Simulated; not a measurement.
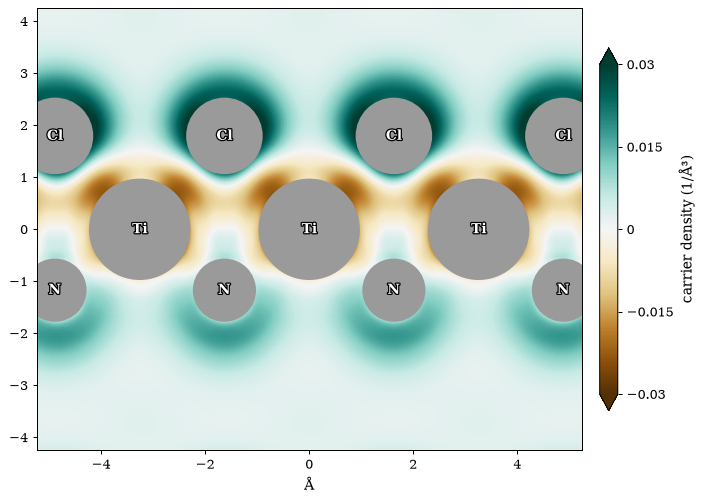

*TiNCl. Where the extra electron sits when 0.25 electron is added to the 6-atom cell of the calculation (uniform compensating background, atoms fixed); the change of density for each carrier, counted positive where the carrier is: a map on the (010) plane of the conventional cell, with grey discs over the atomic cores. Cores are masked to 1.0 Å (Ti), 0.6 Å (N) and 0.7 Å (Cl).*

Space group Pmmn; not relaxed (largest force 0.6 eV/Å).

Method: DFT r2SCAN, scalar-relativistic, plane waves, PAW.

Core electrons are frozen (PAW), so the fields are smoothed inside the atomic spheres.

```xyz
6
Lattice="3.2580 0.0000 0.0000 0.0000 3.9370 0.0000 0.0000 0.0000 7.8030" Properties=species:S:1:pos:R:3 pbc="T T T"
Ti    0.0000    1.9685    0.7803
Ti    1.6290    0.0000    7.0227
N     1.6290    1.9685    7.4128
N     0.0000    0.0000    0.3901
Cl    1.6290    1.9685    2.5750
Cl    0.0000    0.0000    5.2280
```

Q: Where does the doped charge go?

A: Summed over atomic cells sized by the Bader volumes, the added electron divides as Cl about 40 %, N about 30 % and Ti about 30 %; the most favoured element is Ti, which fills 15 % of the volume.
- Over the whole cell, outside the cores, it is densest at the edge of the masked core of Ti.
- Screening moves a further 0.1 e the other way for each carrier.
- These are shares of the net change, screening included; the states that take the carrier can be more concentrated.

Cost: of two timed runs behind this (inputs of 6 atoms), the shorter took 37 s of wall time and the longer 54 s, on 2 threads of Intel Xeon at 2.7 GHz. Launch command: `dft run input.yaml --threads 2 --pin off --max-ram 4096MiB --backend cpu --events-out ev --progress --plain --runs-dir out`. The hosts were shared with other jobs. The program was a development build.
